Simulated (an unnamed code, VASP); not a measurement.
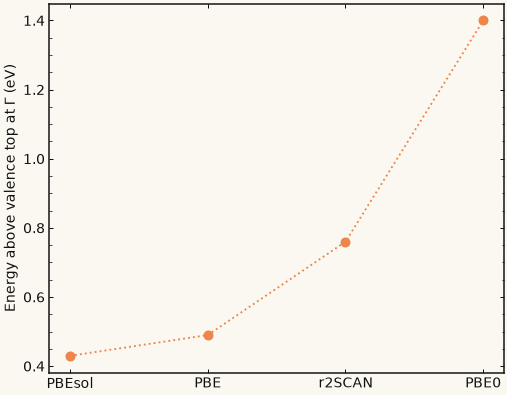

Lowest conduction level at Γ, counted from the valence-band top at Γ, by several methods on one cell of Bi₂TeSe₂, space group R-3m, 5 atoms in the primitive cell; a = 4.183 Å, c = 29.137 Å (hexagonal axes). All runs are without spin-orbit coupling and carry no moments.

```csv
method,program,Γ (eV)
PBEsol,unnamed-code LAPW,0.43
PBE,unnamed code (PAW made for the crystal),0.49
r2SCAN,unnamed-code LAPW,0.76
PBE0,unnamed code,1.40
```

Estimate the G0W0@PBEsol values. It was run as: PBEsol, VASP PAW PBE potentials, release 64 (Bi_d_GW, Te_GW, Se_GW), 4×4×4 k mesh, 500 eV cutoff, Gaussian smearing of 0.01 eV (VASP 6.6.1), G0W0 with GW iterations 1, cutoff of the response function 120 eV, frequency points 50 and empty bands 420.

It starts from PBEsol, whose row gives 0.43 eV at Γ in another program. G0W0@PBEsol gives 1.29 eV at Γ, which is +0.86 eV from PBEsol at Γ.

How do the methods rank at Γ?

From low to high: PBEsol 0.43, PBE 0.49, r2SCAN 0.76, G0W0@PBEsol 1.29, PBE0 1.40 eV. Too close to rank are PBEsol against PBE (different bases) and G0W0@PBEsol against PBE0 (different programs, potentials, meshes and cutoffs).

Settings. PBEsol: all-electron LAPW, 7×7×7 k mesh, Fermi-Dirac smearing of 0.05 eV (unnamed code). PBE: PAW data sets made for the crystal, 7×7×7 k mesh, fixed occupations (unnamed code). r2SCAN: all-electron LAPW, 7×7×7 k mesh, Fermi-Dirac smearing of 0.05 eV (unnamed code). PBE0: unnamed-code PAW, 6×6×6 k mesh, 420 eV cutoff, Fermi-Dirac smearing of 0.05 eV (unnamed code).

These are five of the 7 methods that were run on this cell. The runs come from different programs and meshes, which adds differences of its own. Spin-orbit coupling is left out, which matters for Bi, Te and Se. G0W0@PBEsol and PBE0: the PAW data sets were made with another functional. G0W0@PBEsol: the k mesh is coarse, so the values aren't converged. G0W0@PBEsol: bands, screening cutoff and mesh are small and nothing is extrapolated, so the quasiparticle values aren't converged. The GW values are at finite bands, cutoffs and mesh, short of the basis limit.

Wall times: r2SCAN band structure in the unnamed code, 39 s on 4 threads; PBEsol single point in the unnamed code, 39 s on 4 threads; PBE0 band structure in the unnamed code, 6.9 min on one NVIDIA H100 GPU, with 2 threads. The times give a sense of scale, and aren't a controlled comparison. The hosts were shared, and the unnamed code was a development build.
